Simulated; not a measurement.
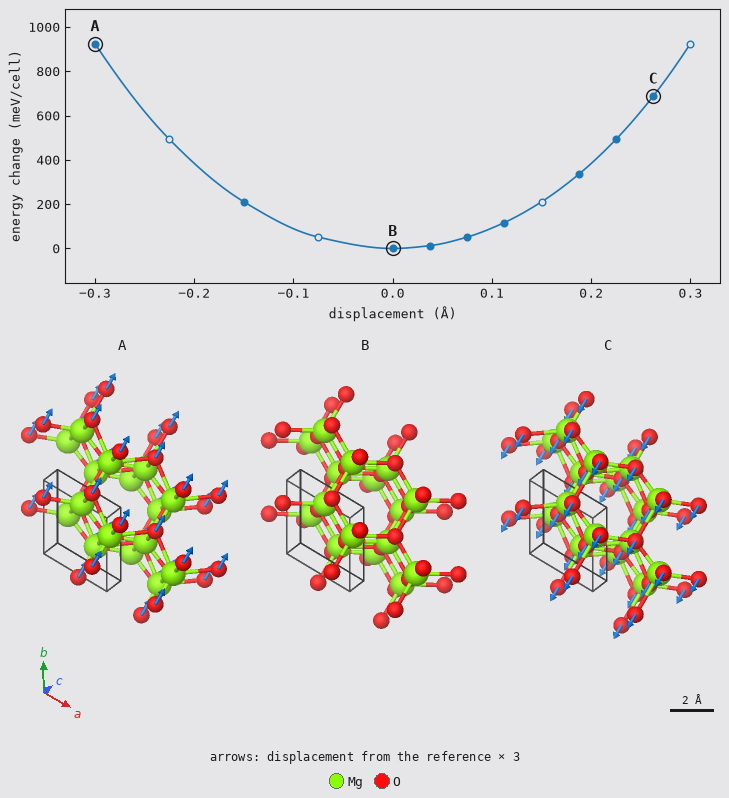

Crystalline MgO (P6_3/mmc): the whole O sublattice is shifted rigidly, towards the nearest copy of atom 2 (Mg) at 2.012 Å, all else fixed. The lettered frames are marked on the plot. Hollow markers are points alike by symmetry, not computed again. A ball-and-stick model of the cell of the calculation, repeated 2 × 2 × 2 with one cell outlined, seen along the c axis, with a slight tilt. Blue arrows: displacements from the reference.

These are results of DFT r2SCAN, scalar-relativistic, plane waves, PAW, not measurements. (plane-wave cutoff 500 eV; k-point mesh 6 × 6 × 6; occupations gaussian; smearing width 0.05 eV; no spin polarisation). Energies (free energies at the smearing named) are counted from the relaxed crystal.

> Describe the profile.

Of the computed points the lowest is at the displacement 0.00 Å, 0 meV/cell. At the ends of the scan the energy is 925 meV/cell (−0.30 Å) and 925 meV/cell (0.30 Å). A fit over the points gives a curvature at zero of about 18 eV/Å² per cell. The well is symmetric. At the highest point the shortest interatomic distance is 1.71 Å, against 2.01 Å in the reference. The distortion takes the space group from P6_3/mmc to Amm2.

The computed points:

| displacement (Å) | energy change (meV/cell) |
| --- | --- |
| −0.3000 | 925 |
| −0.2250 | 493 |
| −0.1500 | 211 |
| −0.0750 | 52 |
| 0.0000 | 0 |
| 0.0375 | 13 |
| 0.0750 | 52 |
| 0.1125 | 117 |
| 0.1500 | 211 |
| 0.1875 | 335 |
| 0.2250 | 493 |
| 0.2625 | 688 |
| 0.3000 | 925 |

Points that are alike by symmetry were computed once.

Cost: 9 of the runs behind this (r2SCAN single point; inputs of 4 atoms) took 4.6 to 12 s of wall time each (median 9.7 s), on one thread of Arm Neoverse V2. Launch command: `dft run input.yaml --threads 1 --pin off --max-ram 2560MiB --backend cpu --events-out ev --progress --plain --runs-dir out`. The hosts were shared, so the times are rough. The program was a development build.
